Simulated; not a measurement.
```cif
data_structure
_symmetry_space_group_name_H-M 'P 1'
_symmetry_Int_Tables_number 1
_cell_length_a 2.9981
_cell_length_b 5.8248
_cell_length_c 29.1476
_cell_angle_alpha 90.000
_cell_angle_beta 90.000
_cell_angle_gamma 90.000
_cell_volume 509.02
loop_
_atom_site_label
_atom_site_type_symbol
_atom_site_fract_x
_atom_site_fract_y
_atom_site_fract_z
_atom_site_occupancy
Ge1 Ge 0.00000 0.18758 0.26030 1
Pt1 Pt 0.50000 0.50293 0.28903 1
Ge2 Ge 0.00000 0.83691 0.31147 1
Ge3 Ge 0.50000 0.33475 0.36687 1
Pt2 Pt 0.00000 0.00477 0.39225 1
Ge4 Ge 0.50000 0.67810 0.42086 1
Ge5 Ge 0.00000 0.16939 0.47296 1
Pt3 Pt 0.50000 0.50000 0.50000 1
Ge6 Ge 0.00000 0.83061 0.52704 1
Ge7 Ge 0.50000 0.32190 0.57914 1
Pt4 Pt 0.00000 0.99523 0.60775 1
Ge8 Ge 0.50000 0.66525 0.63313 1
Ge9 Ge 0.00000 0.16309 0.68853 1
Pt5 Pt 0.50000 0.49707 0.71097 1
Ge10 Ge 0.00000 0.81242 0.73970 1
```

The calculation used an electronic-structure code, DFT PBE, scalar-relativistic, plane waves, PAW.

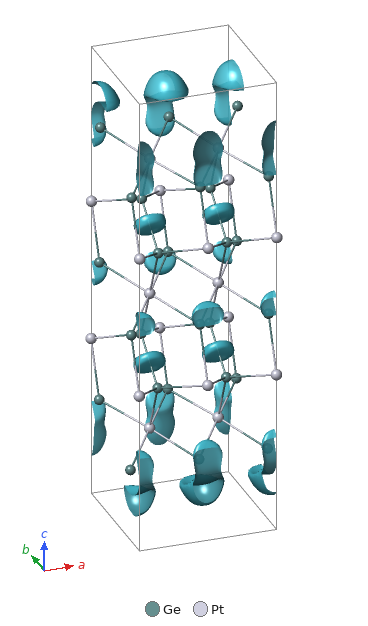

Ge₂Pt (slab). Isosurface of the electron localisation function at 0.6 (cyan), seen at an oblique angle. Core shells and regions of very low density are left out. Sticks mark near contacts.

**Describe the localisation domains.**

At this value the surface marks out three regions between bonded Ge–Ge atoms and two regions wrapped around Ge (the valence shell of each), counted in one cell of 15 atoms. Counts are for one cell; the picture repeats the cell along the surface. Along the contacts the grid gives the following. Ge–Pt (2.47 Å): the ELF is about 0.45 at the midpoint. Ge–Ge (2.53 Å): the ELF peaks at about 0.75 between the atoms.

Run time: the PBE relaxation behind this (15 atoms in its input) took 2.6 min of wall time on 8 threads of Arm Neoverse V2, with a peak memory of 3.5 GiB. Launch command: `dft run input.yaml --threads 8 --pin off --max-ram 15360MiB --backend cpu --events-out ev --progress --plain --runs-dir out`. The host was shared, and the program was a development build.
